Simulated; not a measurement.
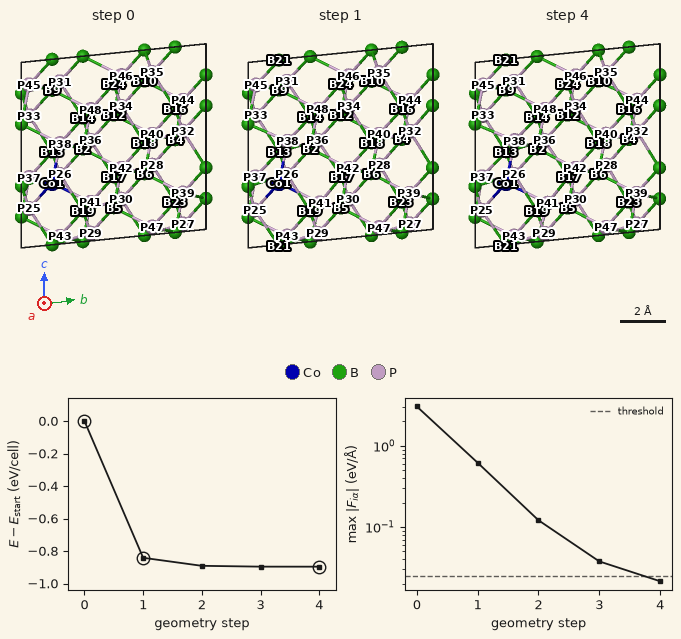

Frames of a relaxation of a defect cell of composition CoB$_{23}$P$_{24}$, marked on the history of the run. A ball-and-stick model of the cell of the calculation, seen along the a axis.

Case: Co on a B site (b), charge +0, atoms relaxed at the host's cell.

Level of theory: DFT PBE, scalar-relativistic, plane waves, PAW. Settings: plane-wave cutoff 420 eV; k-point mesh 2 × 2 × 2; occupations gaussian; smearing width 0.01 eV; mesh shifted by (0.5, 0.5, 0.5); collinear spin; atoms relaxed in a fixed cell; force threshold 0.025 eV/Å; at most 45 steps.

Q: Describe the path.

A: Over 4 geometry steps the energy falls by 0.896 eV per cell of the calculation. The largest force component goes from 3.1 to 0.021 eV/Å. The largest moves, 0.14 Å, are those of P atoms. By element the largest moves are P 0.14 Å, B 0.05 Å. Co stays in place. The cell stays as it was. Among the contacts that change: Co–P 1.964 → 2.105 Å, Co–P 1.986 → 2.119 Å, B–P 1.986 → 1.950 Å, B–P 1.964 → 1.982 Å. Among the angles between lasting bonds that change: Co–P–B 109.1° → 104.8°, P–B–P 109.1° → 105.0°, B–P–B 109.9° → 113.8°. From step 0 to 1: a P atom moves most (0.12 Å), energy −0.842 eV per cell of the calculation. From step 1 to 4: P atoms move most (0.03 Å), energy −54.7 meV per cell of the calculation.

```tsv
step	E − E(0), meV/atom	largest force component, eV/Å
0	0.00	3.0539
1	-17.53	0.6190
2	-18.56	0.1210
3	-18.67	0.0376
4	-18.67	0.0214
```

Limits of the set-up: the k-point mesh may be coarse for a cell with partly filled bands; the periodic images lie only 8.3 Å apart, so the values are limited by the cell's size.

The PBE relaxation behind this (48 atoms in its input) took 42 s of wall time on 4 threads (processor not recorded). Command: `dft run input.yaml --threads 4 --pin off --max-ram 6144MiB --backend cpu --events-out ev --progress --plain --runs-dir out`. The program was a development build.
